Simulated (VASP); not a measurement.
Sr (slab)

```yaml
crystal:
  lattice:
    - [4.18313, 0.00000, 0.00000]
    - [-2.09156, 3.62270, 0.00000]
    - [0.00000, 0.00000, 25.24653]
  atoms:
    - { symbol: Sr, position: [0.66667, 0.33333, 0.30136] }
    - { symbol: Sr, position: [0.33333, 0.66667, 0.43297] }
    - { symbol: Sr, position: [0.00000, 0.00000, 0.56703] }
    - { symbol: Sr, position: [0.66667, 0.33333, 0.69864] }
```

Computed with VASP 6.6.1, Kohn-Sham DFT of a periodic cell, PBEsol, VASP PAW PBE potentials, recommended.

In a PAW calculation such maps are meaningful between the atoms, not at the nuclei.

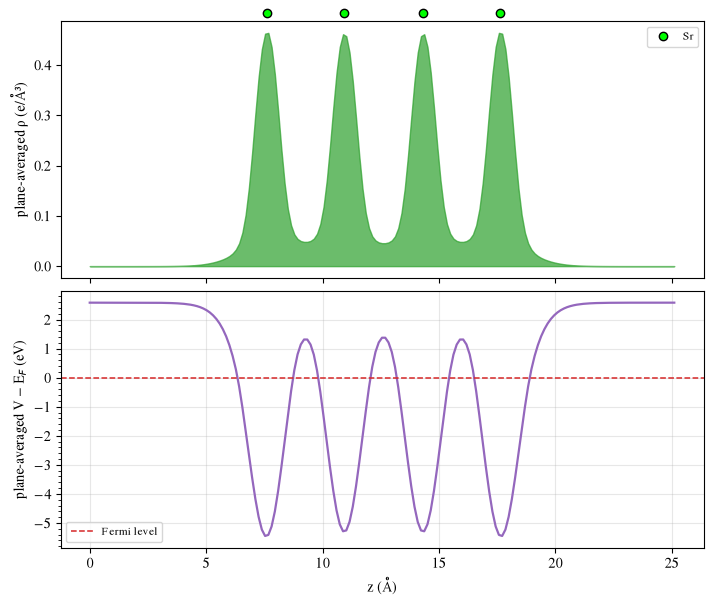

Figure 1. Plane average of the electrostatic potential (local pseudopotential plus Hartree) felt by an electron and of the valence pseudo-density across the slab. Circles mark the heights of the atoms.

How far above the Fermi level of the calculation is the vacuum level?

Answer. 2.6 eV.

What are the slab's thickness and the vacuum gap?

Answer. The outermost nuclei are 10.0 Å apart, in 4 atomic planes; the rest of the cell's height, 15.2 Å, is vacuum.

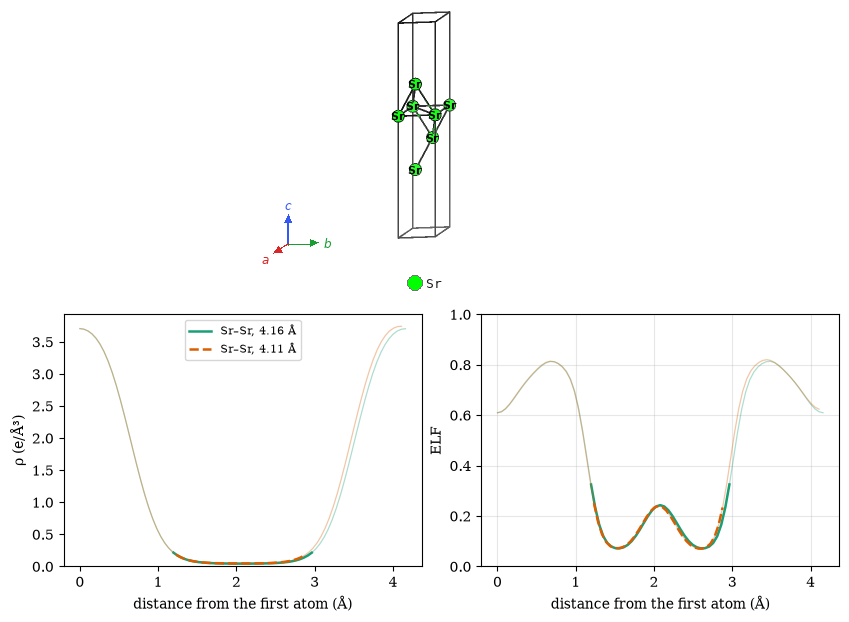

Figure 2. Valence pseudo-density and electron localisation function along straight lines between neighbouring atoms. Thin, pale parts lie inside the atomic spheres. The structure is drawn too.

What can be read from the curves?

Answer. Sr–Sr (4.16 Å): the density is about 0.04 e/Å³ at the midpoint; the ELF is about 0.25 at the midpoint (no localised pair shows between them).
Sr–Sr (4.11 Å): the density is about 0.05 e/Å³ at the midpoint; the ELF is about 0.25 at the midpoint: no shared electron pair shows on this line.

Cost: the PBEsol single point behind this (4 atoms in its input) took 4.5 min of wall time on one MPI rank of Intel Xeon Platinum 8488C (Sapphire Rapids). The command was `mpirun -np 1 vasp_std > vasp.out`. The host was shared with other jobs.
